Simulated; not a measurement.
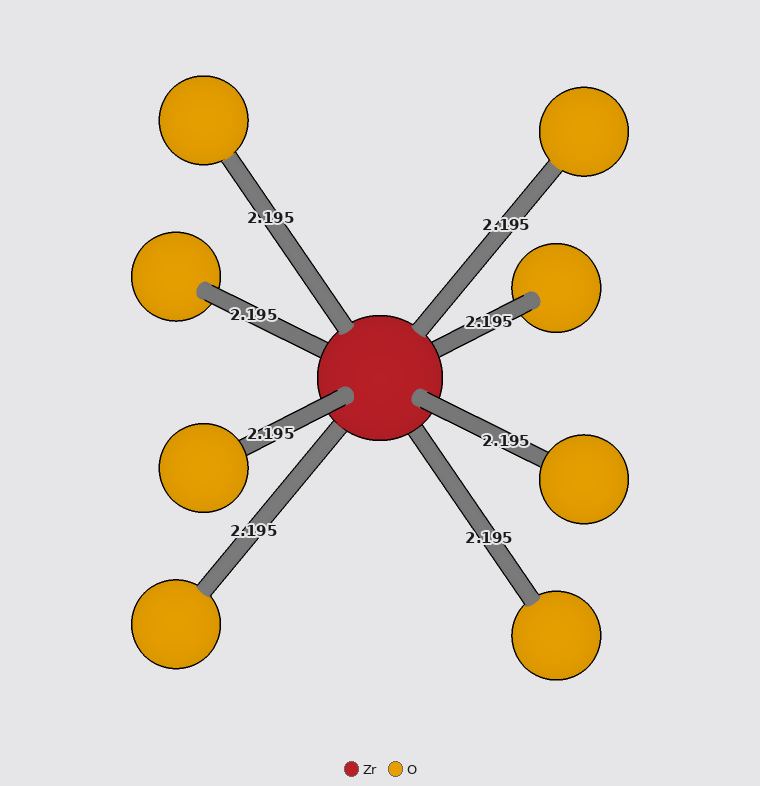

The surroundings of site Zr1 (at 0.000, 0.000, 0.000) in ZrO$_{2}$ in space group Fm-3m, with bond lengths in Å.

The cell is taken from a calculation's input that goes back to an entry of the Crystallography Open Database (an earlier step may have relaxed or displaced it).

```xyz
12
Lattice="5.0700 0.0000 0.0000 0.0000 5.0700 0.0000 0.0000 0.0000 5.0700" Properties=species:S:1:pos:R:3 pbc="T T T"
Zr    0.0000    0.0000    0.0000
O     1.2675    3.8025    3.8025
O     1.2675    1.2675    3.8025
Zr    0.0000    2.5350    2.5350
O     1.2675    1.2675    1.2675
O     1.2675    3.8025    1.2675
Zr    2.5350    0.0000    2.5350
O     3.8025    3.8025    1.2675
O     3.8025    1.2675    1.2675
Zr    2.5350    2.5350    0.0000
O     3.8025    1.2675    3.8025
O     3.8025    3.8025    3.8025
```

Bond valence s = exp((R0 − d)/b), R0 fitted to published crystal structures with b = 0.37 Å; R0 in Å: Zr4+–O 1.933.

Calculate the bond-valence sum of Zr1 from the bonds drawn.

Answer. 8 × 0.493 = 3.94 v.u., against a formal valence of 4: a close match.

And over the whole structure?

Answer.
```json
{"site": "Zr1", "x, y, z": "0.000, 0.000, 0.000", "formal valence": "+4", "bond-valence sum": "3.99", "difference": "-0.01"}
{"site": "O1", "x, y, z": "0.250, 0.750, 0.750", "formal valence": "−2", "bond-valence sum": "1.99", "difference": "-0.01"}
```

These sums include all anions within 5 Å. The global instability index (root mean square of the differences over all atoms) is 0.01 v.u.: little strain. The cell was not relaxed for this table, and a volume that is off by a few per cent shifts all sums together.

Timing: a run of the r2SCAN single point behind this (3 atoms in its input) took 6.6 s of wall time on one thread of Intel Xeon at 2.5 GHz (Skylake/Cascade Lake), with a peak memory of 0.4 GiB. The command was `dft run input.yaml --threads 1 --pin off --max-ram 2560MiB --backend cpu --events-out ev --progress --plain --runs-dir out`. The host was shared, and the program was a development build.
